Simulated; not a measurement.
Start from this file.

```yaml
crystal:
  lattice:
    - [8.01039, 0.00000, 0.00000]
    - [0.00000, 11.32840, 0.00000]
    - [0.00000, 0.00000, 24.61399]
  atoms:
    - { symbol: Al, position: [0.25000, 0.75000, 0.30686] }
    - { symbol: Al, position: [0.25000, 0.25000, 0.30686] }
    - { symbol: Al, position: [0.75000, 0.75000, 0.30686] }
    - { symbol: Al, position: [0.75000, 0.25000, 0.30686] }
    - { symbol: As, position: [0.50000, 0.12500, 0.30686] }
    - { symbol: As, position: [0.50000, 0.62500, 0.30686] }
    - { symbol: As, position: [0.00000, 0.12500, 0.30686] }
    - { symbol: As, position: [0.00000, 0.62500, 0.30686] }
    - { symbol: Al, position: [0.50000, 0.50000, 0.38822] }
    - { symbol: Al, position: [0.50000, 0.00000, 0.38822] }
    - { symbol: Al, position: [0.00000, 0.50000, 0.38822] }
    - { symbol: Al, position: [0.00000, 0.00000, 0.38822] }
    - { symbol: As, position: [0.75000, 0.87500, 0.38822] }
    - { symbol: As, position: [0.75000, 0.37500, 0.38822] }
    - { symbol: As, position: [0.25000, 0.87500, 0.38822] }
    - { symbol: As, position: [0.25000, 0.37500, 0.38822] }
    - { symbol: Al, position: [0.75000, 0.25168, 0.47359] }
    - { symbol: Al, position: [0.75000, 0.75168, 0.47359] }
    - { symbol: Al, position: [0.25000, 0.25168, 0.47359] }
    - { symbol: Al, position: [0.25000, 0.75168, 0.47359] }
    - { symbol: As, position: [0.00000, 0.62742, 0.46990] }
    - { symbol: As, position: [0.00000, 0.12742, 0.46990] }
    - { symbol: As, position: [0.50000, 0.62742, 0.46990] }
    - { symbol: As, position: [0.50000, 0.12742, 0.46990] }
    - { symbol: Al, position: [0.00000, 0.96367, 0.53232] }
    - { symbol: Al, position: [0.00000, 0.46367, 0.53232] }
    - { symbol: Al, position: [0.50000, 0.96367, 0.53232] }
    - { symbol: Al, position: [0.50000, 0.46367, 0.53232] }
    - { symbol: As, position: [0.25000, 0.35924, 0.56045] }
    - { symbol: As, position: [0.25000, 0.85924, 0.56045] }
    - { symbol: As, position: [0.75000, 0.35924, 0.56045] }
    - { symbol: As, position: [0.75000, 0.85924, 0.56045] }
    - { symbol: O, position: [0.75000, 0.85924, 0.66852] }
    - { symbol: H, position: [0.73668, 0.92772, 0.69314] }
    - { symbol: H, position: [0.76332, 0.79076, 0.69314] }
    - { symbol: O, position: [0.25000, 0.35924, 0.66852] }
    - { symbol: H, position: [0.34292, 0.33778, 0.69314] }
    - { symbol: H, position: [0.15708, 0.38071, 0.69314] }
```

> Summarise the structure in words.

Its composition is Al₈As₈H₂O. Cell content 16 Al, 16 As, 4 H, 2 O; Z = 2. The O atoms are each bonded to two H in a bent arrangement at 0.99 Å. The coordination shell of H holds one O at 0.99 Å.

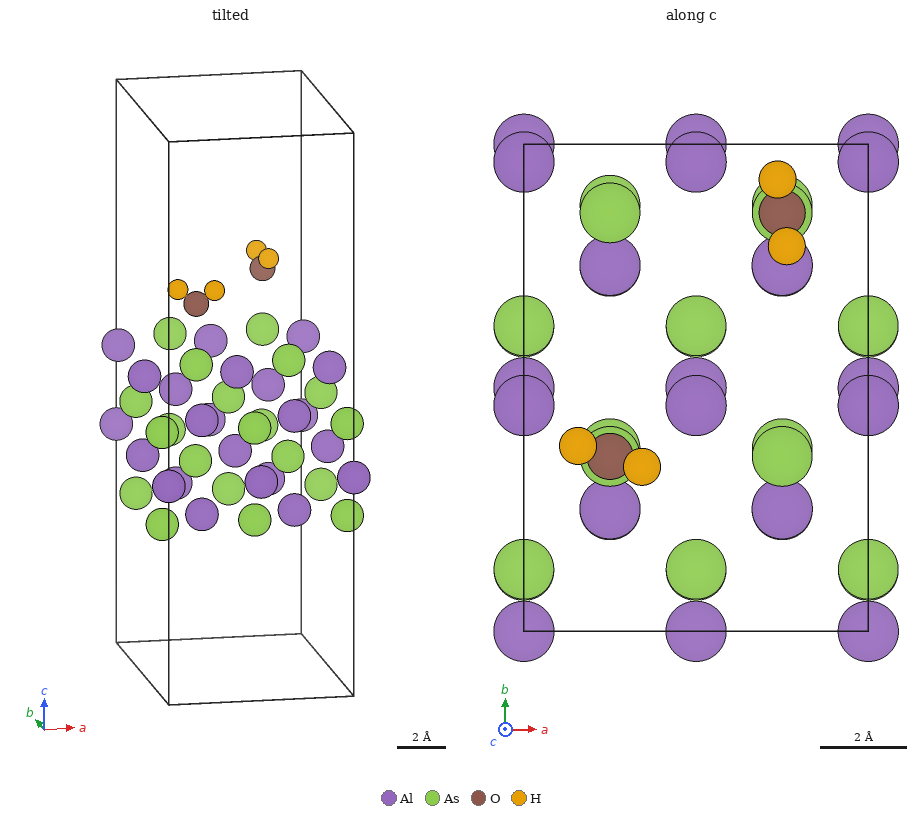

View slightly off an axis and along the c axis, drawn as a spheres-only model. One simulation cell is framed, with atoms on its boundary repeated. Finite groups of bonded atoms are drawn whole.

It derives from a structure as deposited in the Crystallography Open Database, from which, or from its relaxed cell, a slab was cut and an adsorbate added. Earlier steps of the study, as a rule a relaxation of our own, may have changed the cell and positions, so they can lie some per cent off the listed ones. It was set up as input for a calculation with the program.

The PBE+D3(BJ) relaxation behind this (38 atoms in its input) was stopped at its time limit after 44 min of wall time on 4 threads of Arm Neoverse V2, with a peak memory of 7.5 GiB. Launch command: `dft run input.yaml --threads 4 --pin off --max-ram 10240MiB --backend cpu --events-out ev --progress --plain --runs-dir out`. The host was shared, so the time is rough. The program was a development build.
